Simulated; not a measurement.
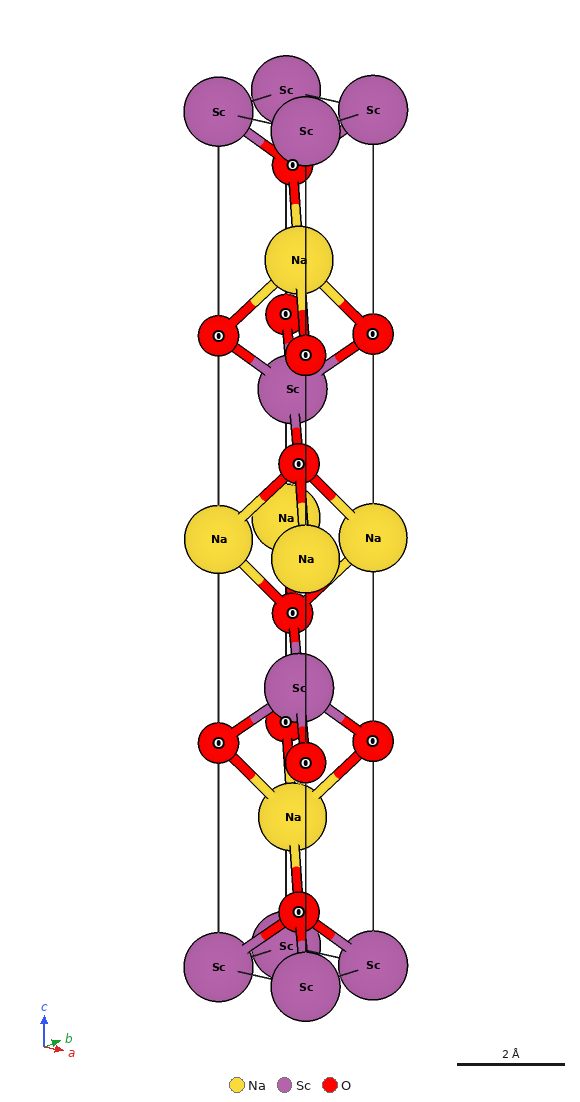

The crystal in a ball-and-stick representation, seen slightly off an axis. Atoms at the boundary of the conventional unit cell (the box) are drawn once for each face, edge or corner they touch.

Cell constants: a = 2.91 Å, b = 2.91 Å, c = 16.27 Å, α = 90.00°, β = 90.00°, γ = 120.00°.

**What is the chemical formula?**

NaScO2. The cell holds 3 Na, 3 Sc, 6 O, counting shared atoms by their share.

**What kind of lattice is this?**

Rhombohedral (trigonal R) lattice; the crystal system is trigonal.

**What is the Hermann-Mauguin symbol of the space group?**

R-3m (No. 166), with Na on 3b, Sc on 3a and O on 6c.

**To which structure type does it belong?**

Α-NaFeO₂ type.

**Describe the bonded network.**

With all bonds counted the structure is a three-dimensional framework. Leaving out the bonds to Na, what remains is ScO2 layers parallel to (001).

The structure comes from a structure as deposited in the Crystallography Open Database. The cell was then strained or its atoms displaced on purpose. A calculation with the program used it as input.

At this level of theory the cell isn't at rest (compressed, at 26 GPa), so its distances can differ from those at equilibrium, the more so the softer the solid.

The PBEsol single point behind this (4 atoms in its input) took 3.6 s on one thread (processor not recorded). The command was `dft run input.yaml --threads 1 --pin off --max-ram 1228MiB --backend cpu --events-out ev --progress --plain --runs-dir out`. The program was a development build.
